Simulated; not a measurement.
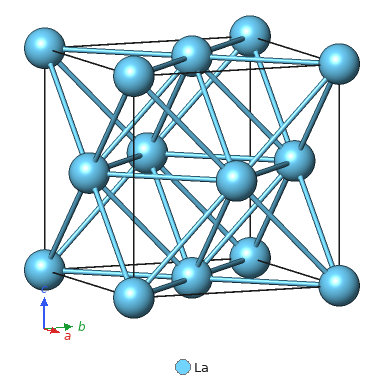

System: La, space group Fm-3m (No. 225). The picture shows the conventional cell.

The given structure:
```
CELL_PARAMETERS angstrom
0.00000 2.64800 2.64800
2.64800 0.00000 2.64800
2.64800 2.64800 0.00000
ATOMIC_POSITIONS crystal
La 0.00000 0.00000 0.00000
```

Input of one of the runs behind the figure:
```
crystal:
  lattice:
    - [0.0, 2.648, 2.648]
    - [2.648, 0.0, 2.648]
    - [2.648, 2.648, 0.0]
  atoms:
    - { symbol: La, position: [0.0, 0.0, 0.0] }
kpoints:
  mp_grid: { grid: [11, 11, 11] }
  band_path:
    path:
      - [0.0, 0.0, 0.0]
      - [0.5, 0.0, 0.5]
      - [0.625, 0.25, 0.625]
      - [0.375, 0.375, 0.75]
      - [0.0, 0.0, 0.0]
      - [0.5, 0.5, 0.5]
      - [0.5, 0.25, 0.75]
      - [0.5, 0.0, 0.5]
    npoints: 8
scf:
  occupations: { method: fermi_dirac, width: 0.05 }
hamiltonian:
  xc: pbe
  pseudopotentials: { kind: all_electron, lapw: { basis_error: 0.00025 } }
output:
  forces: true
  stress: true
  eigenvalues: true
  populations: true
  dos: { projected: true, de: 0.2, e_range: [-14, 8] }
```

Computed with an electronic-structure code: periodic Kohn-Sham DFT of a crystal at fixed atoms, scaled to the stated factor times the given cell; pressure positive in compression, energy less spherical unpolarised free atoms. Level: PBE.

- method: all-electron LAPW
- relativity: scalar
- k mesh: 11×11×11
- occupations: Fermi–Dirac
- smearing width: 0.05 eV
- basis error target: 0.25 (meV/atom)
- nucleus: Gaussian

V(given) is 37.14 Å³/atom.

Describe the result: the energy less free atoms and pressure against V/V(given). The V/V(given) takes the values 0.96, 0.98, 1.00, 1.02, 1.04.

A third-order Birch–Murnaghan fit gives V0 = 37.00 Å³/atom, B0 = 26.4 GPa and B′ = 3.0. The energy less free atoms is −4.8484 eV/atom at V/V(given) 0.96 and −4.8472 eV/atom at 1.04; the lowest computed point is at V/V(given) 1.00 (−4.8527 eV/atom), and no other minimum shows among the points. The pressure falls from 1.054 GPa at V/V(given) 0.96 to −1.064 GPa at 1.04, and changes sign near 1.00.

| V/V(given) | energy less free atoms (eV/atom) | pressure (GPa) |
| --- | --- | --- |
| 0.96 | −4.8484 | 1.054 |
| 0.98 | −4.8518 | 0.456 |
| 1.00 | −4.8527 | −0.095 |
| 1.02 | −4.8510 | −0.600 |
| 1.04 | −4.8472 | −1.064 |

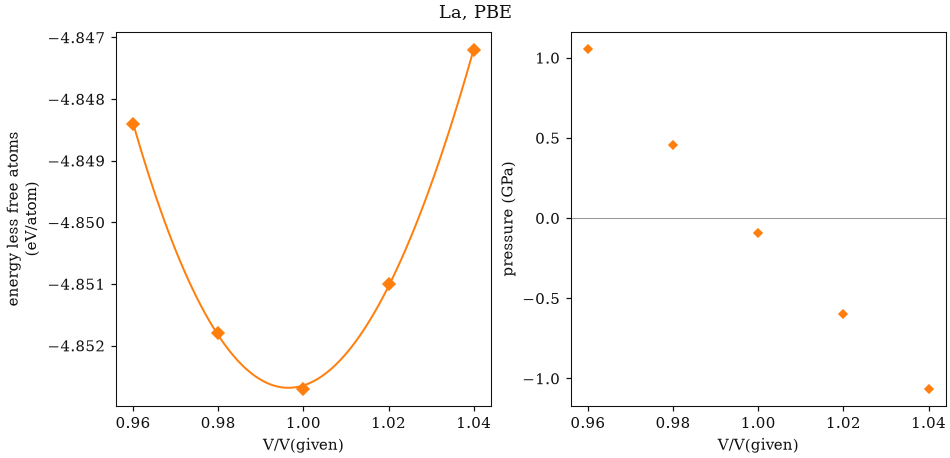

Keep in mind: no spin-orbit coupling on heavy atoms.

Timing: 5 timed runs behind this took 4.2 to 6 s of wall time each (median 4.3 s), on one thread (processor not recorded). The program was a development build.
